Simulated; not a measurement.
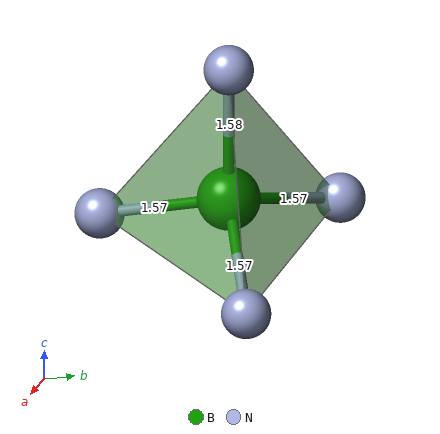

Coordination of B in BN (P6_3mc); bond lengths in Å. Shape measures S are computed against regular polyhedra or, for capped shapes, the nearer of the equal-edge and equal-bond forms. The structure is the input geometry of an electronic-structure calculation and need not be at equilibrium.

Q: Name the coordination polyhedron and say how regular it is.

A: BN4: an essentially ideal tetrahedron (coordination number 4, S = 0.00; next best see-saw, S = 9.7).

Q: Does the central atom sit at the centroid of its ligands?

A: Yes, to within 0.01 Å; the site symmetry is 3m.

The PBEsol single point behind this (16 atoms in its input) took 2.8 s (wall time) on 4 threads (processor not recorded). The program was a development build.
